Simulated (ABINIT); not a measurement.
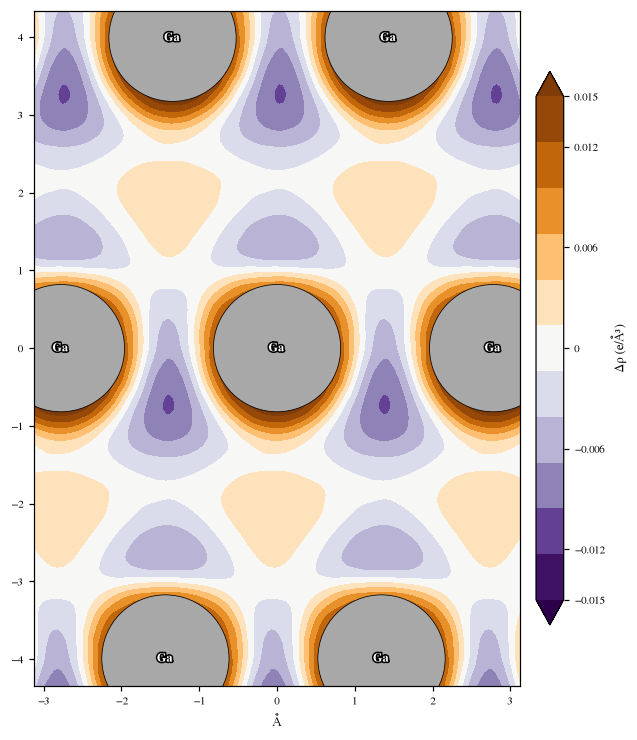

Ga. Difference of the valence pseudo-densities of two functionals at the same geometry, on the (010) plane of the calculation cell: one of LDA and r2SCAN less the other.

Space group P2₁/m; a cell that goes back to a database of computed crystals (as listed there, or changed since), not necessarily the ambient phase.

Both computed with ABINIT (plane waves, PAW), on the same k-point mesh. Grey discs cover the atomic cores.

Question: Which was subtracted from which, and what does the map show?

Answer: It is LDA less r2SCAN. Against r2SCAN, LDA gives more density around Ga (+0.008 e/Å³ on average at 1.0 Å from the nucleus) and a change of −0.006 e/Å³ at the midpoint of Ga–Ga.

Wall-clock times with 2 atoms in the input: LDA single point, 77 s; r2SCAN single point, 4.3 min. They ran on one thread of Arm Neoverse V2. This isn't a like-for-like benchmark. The hosts were shared with other jobs.
